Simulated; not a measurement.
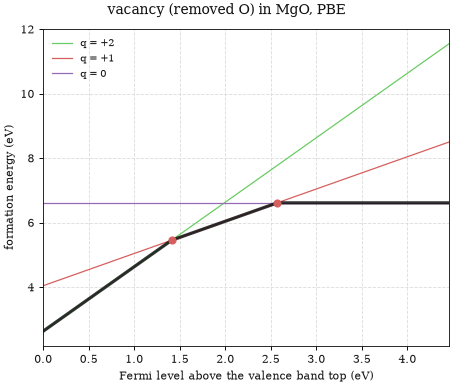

How it was computed, with an electronic-structure code: charge states of a point defect in a periodic supercell, each relaxed, energies over the elements' standard states with the Fermi level at the host's valence band top, point-charge and potential alignment terms added, no band filling term, levels over that top; plane waves with PAW datasets; energies extrapolated to zero smearing. Level: PBE, allowed.

- host atoms in supercell: 32
- wave cutoff: 420 eV
- k mesh: 2×2×2
- occupations: Gaussian
- smearing width: 0.01 eV
- k shift: (0.5, 0.5, 0.5) (mesh steps)
- start displacement: 0.05 Å
- defect kind: vacancy
- removed element: O
- defect place: (0.5, 0.5, 0.5) (fraction of the host cell vector)
- host gap: 4.462 eV
- static dielectric xx yy zz: (11.19, 11.19, 11.19)

Cell as given: a = 3.008 Å, b = 3.008 Å, c = 3.008 Å, α = 60.00°, β = 60.00°, γ = 60.00°; 2 atoms.

Caption: Formation energy of each charge state against the Fermi level for vacancy (removed O) in MgO. The thick line follows the lowest charge state; the axis spans the host's computed gap.

The stable charge changes at 1.41 eV (+2/+1) and 2.57 eV (+1/0) above the valence band top. Of the charges run, the lowest is +2 at the valence band top, +1 at mid-gap and 0 at the conduction band bottom, 4.46 eV higher. With the Fermi level at mid-gap the formation energy is 6.3 eV against the elements' standard states.

Limits of the calculation: charged cell in a neutralising background; coarse k mesh; potential alignment in doubt; random start near the defect, other minima possible; small supercell.

Wall times: PBE single point (32 atoms), 2.4 s; PBE relaxation (3 runs, 31 atoms), 30 to 83 s each. They ran on 4 threads of Arm Neoverse V1. Launch command of the longest: `dft run input.yaml --threads 4 --pin off --max-ram 10240MiB --backend cpu --events-out ev --progress --plain --runs-dir out`. This isn't a like-for-like benchmark. The machines were shared, and the program was a development build.
